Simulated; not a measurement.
# Mending a geometry relaxation on FeGe

System: FeGe (P2₁3, 8 atoms in the cell).
Method of run 1: DFT, PBE, plane waves, PAW.

The structure derives from an entry of the Crystallography Open Database. Text and figures count atoms from 1; the logs count them from 0 in places.

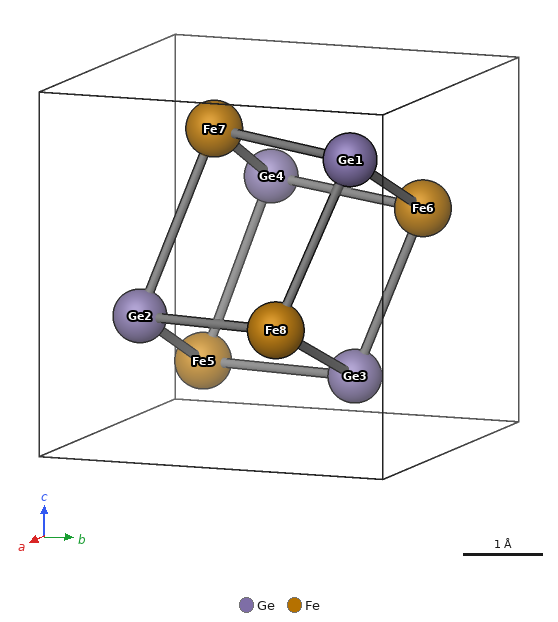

Figure 1. The input geometry (ball-and-stick view of the cell of the calculation, seen slightly off an axis; atoms are numbered from 1 in the order of the input).

**Input file, run 1**
```yaml
crystal:
  lattice:
    - [4.715651, 0.0, 0.0]
    - [0.0, 4.715651, 0.0]
    - [0.0, 0.0, 4.715651]
  atoms:
    - { symbol: Ge, position: [0.842, 0.842, 0.842] }
    - { symbol: Ge, position: [0.658, 0.158, 0.342] }
    - { symbol: Ge, position: [0.342, 0.658, 0.158] }
    - { symbol: Ge, position: [0.158, 0.342, 0.658] }
    - { symbol: Fe, position: [0.135, 0.135, 0.135] }
    - { symbol: Fe, position: [0.365, 0.865, 0.635] }
    - { symbol: Fe, position: [0.635, 0.365, 0.865] }
    - { symbol: Fe, position: [0.865, 0.635, 0.365] }
  symmetry: { tolerance: 0.0003 }
kpoints:
  mp_grid: { grid: [4, 4, 4], shift: [0, 0, 0] }
magnetization:
  spin_polarized: false
scf:
  occupations: { method: fermi_dirac, width: 0.3 }
  n_extra_bands: 0
  max_iter: 75
hamiltonian:
  pseudopotentials: { kind: paw }
  xc: pbe
basis:
  ecutwfc: 420
output:
  forces: true
  stress: true
  eigenvalues: true
relax:
  max_steps: 40
  cell: {}
```

Command:
```bash
dft run input.yaml --threads 1 --pin off --max-ram 2560MiB --backend cpu --events-out ev --progress --plain --runs-dir out
```

Hardware: 1 thread of Intel Xeon (Sapphire Rapids), 128 GiB of memory available, shared host.

**Output (run 1)**
```
Error: inconsistent input (scf.n_extra_bands, scf.occupations.method): n_bands = 60 leaves no empty band above the 60 bands per channel that the deck's 120 electrons occupy, and the occupations search for the Fermi level (a smearing at a finite width, or tetrahedra): a level found among occupied bands alone can fill a metal as an insulator; raise scf.n_extra_bands until at least 61 bands are solved (omitted, it auto-derives to 76) (see scf.n_extra_bands in the input reference)
```

**What went wrong, and how is the input to be mended?**

This input holds a deliberate fault: too few bands (`scf.n_extra_bands` and `scf.occupations`). Smearing needs empty bands above the Fermi level. The program refused the input: “inconsistent input (scf.n_extra_bands, scf.occupations.method): n_bands = 60 leaves no empty band above the 60 bands per channel that the deck's 120 electrons occupy, and the occupations search for the Fermi level (a smearing at a finite width, or tetrahedra): a level found among occupied bands alone can fill a metal as an insulator …”

A run of the same system that converges differs from this input as follows (lines with − go, lines with + come):
```diff
-  occupations: { method: fermi_dirac, width: 0.3 }
-  n_extra_bands: 0
-  max_iter: 75
+  occupations: { method: fermi_dirac }
```

**Output, shortened to warnings, some set-up lines, iterations and results (run 2)**
```
Basis set: ecut = 420 eV, 2103 PW (Γ), exchange–correlation on 64×64×64 points (8 copies of the dense FFT grid, shifted against one another)
Symmetry: 12 space group operations
k-points: 11 of 64 (time reversal used)
Initial density: superposition of atomic densities (neutral atoms: chi_scale 0, normalization atom), corrected by the library's trained network
[...]
SCF iter   1: F=—  HF=-35102.386234 eV  |F-HF|=—  |Δ(HF+E_count)|=         —  Δρ=3.83e-3  dr2=5.83e-3  ethr=1.77e-3  ⟨swp⟩=5.5  Hψ=2528  notcnv=0  defer=8
SCF iter   2: F=—  HF=-35102.387685 eV  |F-HF|=—  |Δ(HF+E_count)|=   1.45e-3  Δρ=1.94e-3  dr2=1.70e-3  ethr=4.86e-6  ⟨swp⟩=2.0  Hψ=1115  notcnv=0  defer=11
SCF iter   3: F=—  HF=-35102.388223 eV  |F-HF|=—  |Δ(HF+E_count)|=   5.38e-4  Δρ=4.21e-4  dr2=8.81e-5  ethr=1.42e-6  ⟨swp⟩=2.2  Hψ=968  notcnv=0  defer=11
SCF iter   4: F=—  HF=-35102.388461 eV  |F-HF|=—  |Δ(HF+E_count)|=   2.39e-4  Δρ=1.00e-4  dr2=7.79e-6  ethr=7.34e-8  ⟨swp⟩=2.0  Hψ=1043  notcnv=0  defer=11
SCF iter   5: F=—  HF=-35102.388461 eV  |F-HF|=—  |Δ(HF+E_count)|=   2.84e-7  Δρ=2.89e-5  dr2=8.32e-7  ethr=6.49e-9  ⟨swp⟩=2.5  Hψ=1278  notcnv=0  defer=11
[... 41 lines ...]
SCF iter   5: F=—  HF=-35102.536236 eV  |F-HF|=—  |Δ(HF+E_count)|=  9.24e-10  Δρ=1.80e-6  dr2=3.00e-9  ethr=1.63e-11  ⟨swp⟩=2.0  Hψ=1012  notcnv=0
SCF iter   6: F=—  HF=-35102.536236 eV  |F-HF|=—  |Δ(HF+E_count)|=  4.80e-10  Δρ=2.78e-7  dr2=9.83e-11  ethr=2.50e-12  ⟨swp⟩=2.0  Hψ=1143  notcnv=0
SCF iter   7: F=-35102.536236 eV  HF=-35102.536236 eV  |F-HF|=0.00e0  |Δ(HF+E_count)|=  1.46e-11  Δρ=1.06e-7  dr2=8.54e-12  ethr=1.00e-12  ⟨swp⟩=4.0  Hψ=2363  notcnv=0
SCF 6 converged in 7 iterations: F = -35102.536236 eV  dr2 = 8.54e-12
relax step   6: F+E_penalty+E_count = -35102.53623577 eV  Δ(F+E_penalty+E_count) = +1.988e-3 eV  max|allowed force component| = 1.930e-4 eV/Å  Δτ_max = 0.0000 Å  P = +0.013 …
basis re-selected at this cell: Δ(F+E_penalty+E_count) = +1.988e-3 eV, ΔP = +0.011 GPa vs the last step (what re-selecting the basis moved, of the pressure what is left beyond the Pulay correction that the steps carried, after the strain that the cell walked since its last selection, with what the …
SCF converged after 7 iterations
Free energy (F): -35102.536236 eV
Harris-Foulkes:  -35102.536236 eV  (|F-HF|=0.00e0)
Internal energy: -35102.253407 eV  (E = F + TS)
E sigma→0 (E₀):  -35102.394822 eV
Entropy (-TS):   -0.282828 eV (-35.354 meV/atom)
Fermi energy:    17.255014 eV
--- Per-component energies (eV) ---
  E_band       = -1036.634528
  E_kinetic    = 1875.414245
  E_local      = -16160.625233  (includes V_loc(G=0)·N_el)
  E_nonlocal   = 2545.165910
  E_hartree    = 7015.562368
  E_xc         = -782.302011
  E_vxc        = -877.604164  (∫ρ·V_xc dr)
  E_paw        = -13545.964580  (= ΣΔE_a)
  E_vpaw       = -2450.115305  (= ΣTr[D̂ρ^β])
  E_aug_tail   = 0.004950  (compensation charges beyond the density's cutoff)
  E_ewald      = -16049.509056
  E_smearing   = -0.282828  (= −TS)
  E_closure    = -0.000000  (closes the sum)
  Σ components = -35102.536236   (vs F -35102.536236, Δ=0.00e0)
--- Forces (eV/Å), atoms counted from 1 ---
  atom   1  Ge    -0.00017414    -0.00017414    -0.00017414
  atom   2  Ge     0.00017414     0.00017414    -0.00017414
  atom   3  Ge    -0.00017414     0.00017414     0.00017414
  atom   4  Ge     0.00017414    -0.00017414     0.00017414
  atom   5  Fe     0.00019302     0.00019302     0.00019302
  atom   6  Fe    -0.00019302    -0.00019302     0.00019302
  atom   7  Fe     0.00019302    -0.00019302    -0.00019302
  atom   8  Fe    -0.00019302     0.00019302    -0.00019302
  max |Σ_I F_I| component: 7.40e-17 eV/Å
--- Stress (GPa, compression-positive) ---
        0.013114       0.000000       0.000000
        0.000000       0.013114      -0.000000
        0.000000      -0.000000       0.013114
  P = ⅓ Tr σ = 0.0131 GPa (0.131 kbar)
--- Relaxed structure (5 steps of the walk, 5 accepted, 1 SCFs on fresh bases) ---
  F+E_penalty+E_count = -35102.53623577 eV   max|allowed force component| = 1.930e-4 eV/Å   (the final SCF, on the basis selected at the relaxed cell)
  cell:  # Å, volume = 100.1233 Å³
    - [4.643496002764006, -1.6049416203226963e-33, 2.567906592516314e-33]
[...]
```

**The two runs side by side**

```tsv
quantity	run 1	run 2
outcome	refused	converged
free energy per atom (eV)	–	−4387.8170
pressure (GPa)	–	0.01
volume per atom (Å³)	–	12.52
largest force (eV/Å)	–	0.000
SCF iterations	–	39
irreducible k-points	–	11
```

Notes on run 2: The run has no spin polarisation, so a magnetic state may lie lower.
